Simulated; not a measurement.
```
Ge
1.0
     4.69746    0.00000    0.00000
     0.00000    4.98912    0.00000
     0.00000    0.00000    3.24533
Ge
4
Direct
  0.50000 0.25000 0.43594
  0.00000 0.75000 0.93594
  0.00000 0.25000 0.06406
  0.50000 0.75000 0.56406
```

Space group Imma; a cell that goes back to a database of computed crystals (as listed there, or changed since), not necessarily the ambient phase.

All numbers below come from an electronic-structure code, DFT r2SCAN, scalar-relativistic, plane waves, PAW.

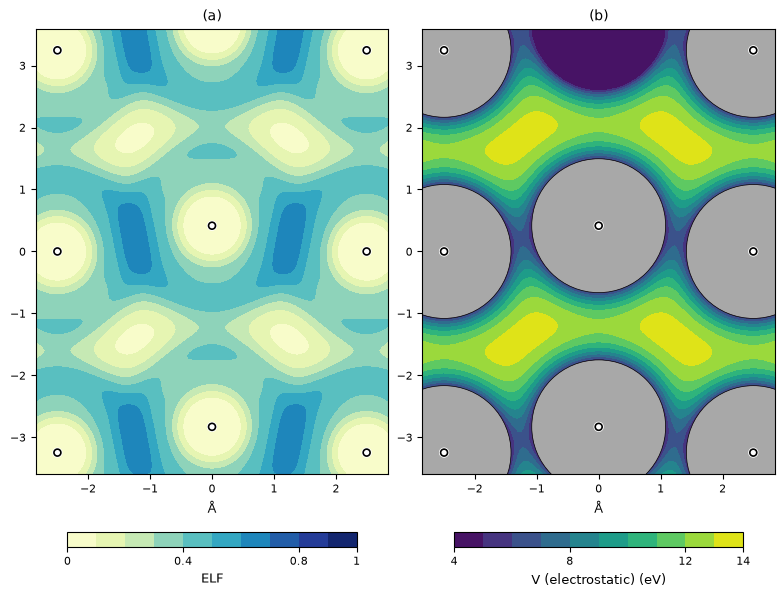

Ge. (a) electron localisation function; (b) electrostatic potential energy of an electron on the (100) plane of the conventional cell. Circles mark the nuclei in the plane (Ge). Grey discs cover the atomic cores in the potential map.

Core electrons are frozen (PAW), and the valence fields are smoothed inside the atomic spheres.

**Interpret the plot.**

- The section cuts through Ge sites.
- Ge–Ge (2.53 Å): the ELF peaks at about 0.70 between the atoms.
- Outside the cores the potential energy rises away from the atoms and is highest about 1.9 Å from the nearest atoms; its zero is arbitrary.

The r2SCAN single point behind this (2 atoms in its input) took 93 s (wall time) on one thread of Intel Xeon at 2.7 GHz, with a peak memory of 1.3 GiB. Launch command: `dft run input.yaml --threads 1 --pin off --max-ram 2560MiB --backend cpu --events-out ev --progress --plain --runs-dir out`. The host was shared, so the time is rough. The program was a development build.
